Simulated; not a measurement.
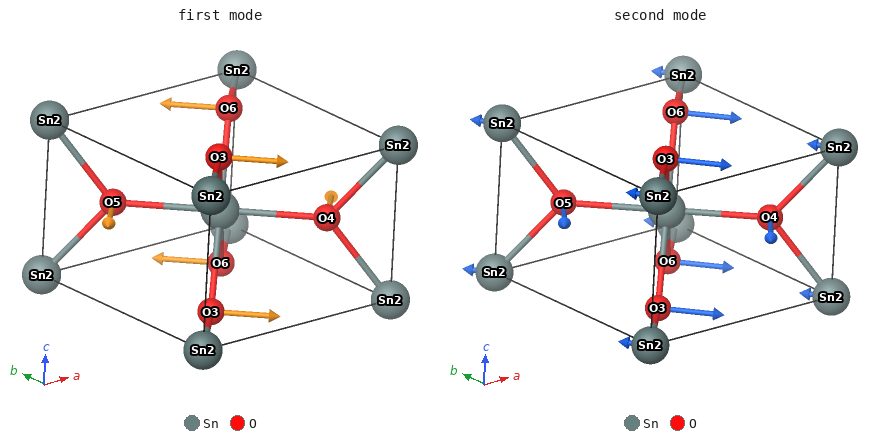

The system is SnO₂ (P4_2/mnm, No. 136; 6 atoms in the cell); the picture shows the reference structure; its two panels give the patterns of the first and the second mode as arrows. The energy is mapped over two normal modes frozen in (zone-centre modes of the 6-atom cell of this scan). The first coordinate is: amplitude of mode 4 (110 cm⁻¹), largest displacement; the second: amplitude of mode 7 (220 cm⁻¹), largest displacement. Nothing is relaxed (the cell and all other modes fixed). Grid: 7 × 7 points; 34 points were computed and 15 follow by symmetry. Points are written as (first, second). All energies are given in meV per cell relative to the lowest grid point. Theory: DFT PBE, scalar-relativistic, plane waves, PAW. Settings: cutoff 520 eV, k-mesh 6×6×8 in the order of the run's cell vectors, gaussian smearing 0.05 eV, no spin polarisation.

Its coordinates:

```yaml
crystal:
  lattice:
    - [4.82779, 0.00000, 0.00000]
    - [0.00000, 4.82781, 0.00000]
    - [0.00000, 0.00000, 3.23790]
  atoms:
    - { symbol: Sn, position: [0.50000, 0.50000, 0.50000] }
    - { symbol: Sn, position: [0.00000, 0.00000, 0.00000] }
    - { symbol: O, position: [0.30657, 0.30663, 0.00000] }
    - { symbol: O, position: [0.80657, 0.19337, 0.50000] }
    - { symbol: O, position: [0.19343, 0.80663, 0.50000] }
    - { symbol: O, position: [0.69343, 0.69337, 0.00000] }
```

Range: amplitude of mode 4 (110 cm⁻¹), largest displacement from −0.252 to 0.252 Å; amplitude of mode 7 (220 cm⁻¹), largest displacement from −0.178 to 0.178 Å.

### What landscape does the calculation give?

The lowest grid point is at (0.000 Å, 0.000 Å). No other kind of well shows on this grid. The highest grid point, (0.252 Å, −0.178 Å), lies 433 meV above the lowest. The gap on the k-mesh is 0.7 eV at the lowest point and runs from 0.7 to 1.1 eV over the map.

```csv
"second ↓, first →",−0.252,−0.168,−0.084,0.000,0.084,0.168,0.252
0.178,320,247,221,228,262,327,433
0.119,209,135,104,101,122,171,259
0.059,143,69,34,25,38,77,155
0.000,121,47,11,0,10,46,121
−0.059,143,69,34,25,38,77,155
−0.119,209,135,104,101,122,171,259
−0.178,320,247,221,228,262,327,433
```

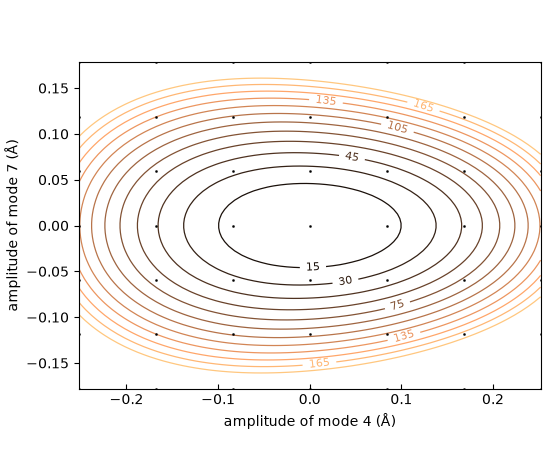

The picture shows contour lines labelled in meV (none above 180), dots at the grid points. Between grid points the surface is interpolated.

Time for the 34 points that were run: 16 min on 2 threads of Arm Neoverse N1 (shared host).

PAW datasets: the set soft_1.
